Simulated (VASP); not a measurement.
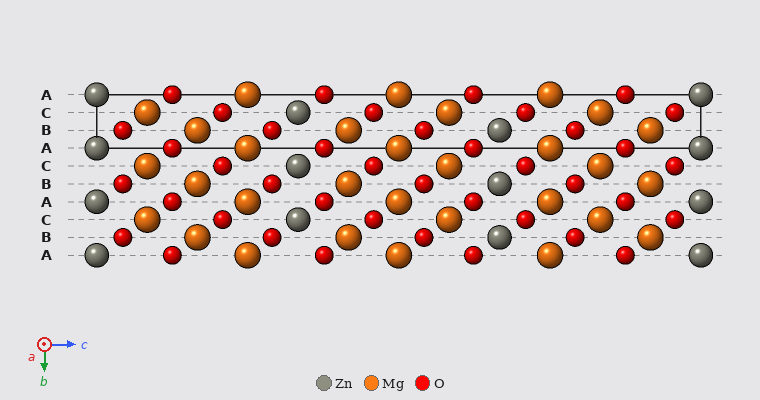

The picture looks along a close-packed row of the hexagonal mesh; c points to the right. The dashed lines mark the three columns A (0, 0), B (1/3, 2/3) and C (2/3, 1/3). The sequence starts with the first layer at or above the cell's origin.

System Mg3ZnO4; source of the atomic positions: a cell listed in the Materials Project, as set up for an electronic-structure calculation.

### Give the sequence of layers in one repeat, with element and column.

Zn(A) – O(B) – Mg(C) – O(A) – Mg(B) – O(C) – Mg(A) – O(B) – Zn(C) – O(A) – Mg(B) – O(C) – Mg(A) – O(B) – Mg(C) – O(A) – Zn(B) – O(C) – Mg(A) – O(B) – Mg(C) – O(A) – Mg(B) – O(C) (24 layers in 29.57 Å).

### How are the O layers alone stacked?

O layers alone: BACBACBACBAC, the cubic close-packed type.

### Which positions between or in the O layers do the other atoms fill?

Mg: nine octahedral sites; Zn: three octahedral sites (per hexagonal cell).

The PBE single point behind this (8 atoms in its input) took 38 min on one MPI rank of Intel Xeon Platinum 8559C (Emerald Rapids). Command: `mpirun -np 1 vasp_std > vasp.out`. The host was shared with other jobs.
